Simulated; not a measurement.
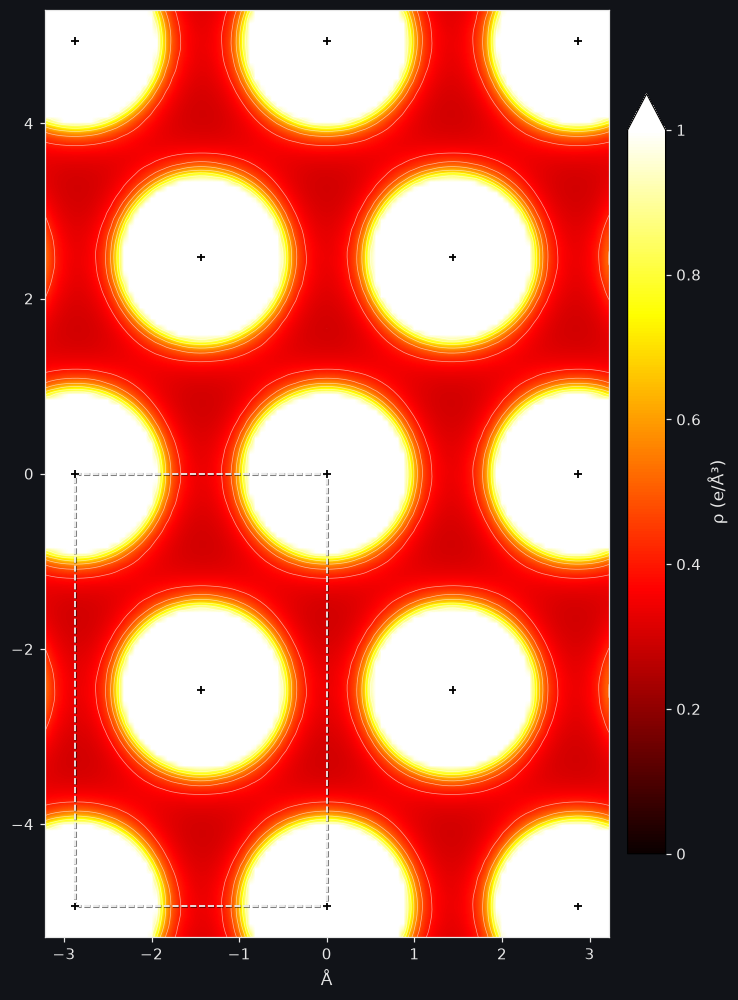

The valence electron density on a plane through atoms (crosses mark nuclei in the plane).

Method: DFT PBEsol, scalar-relativistic, plane waves, PAW.

Candidates:
A. Ag, a = 2.99 Å, b = 4.97 Å, c = 4.79 Å, α = 90.00°, β = 90.00°, γ = 90.00°. Space group Cmcm; changed on purpose from its base cell (strain +0.0200 x Voigt [1, -1, 0, 0, 0, 0], atoms carried along); computed pressure about −6 GPa in this cell.
B. W, a = 2.87 Å, b = 2.87 Å, c = 4.02 Å, α = 90.00°, β = 90.00°, γ = 90.00°. Space group I4/mmm; changed on purpose from its base cell (strain -0.0100 x Voigt [0, 0, 1, 0, 0, 0], atoms carried along); computed pressure about −10 GPa in this cell.
C. Cu, a = 2.64 Å, b = 2.64 Å, c = 3.28 Å, α = 90.00°, β = 90.00°, γ = 90.00°. Space group I4/mmm; a cell that goes back to a database of computed crystals (as listed there, or changed since), not necessarily the ambient phase; computed without spin polarisation.

Which system is this?

Answer. Candidate B: W on the (101) plane of the conventional cell, which holds W. W–W (2.86 Å): ρ at the midpoint is about 0.35 e/Å³.

Cost: 3 timed runs behind this (PBEsol single point) needed 14 to 46 s of wall time each, on one thread of AMD EPYC 7R43 (Zen 3) or Intel Xeon at 2.5 GHz (Skylake/Cascade Lake). The hosts were shared with other jobs. The program was a development build.
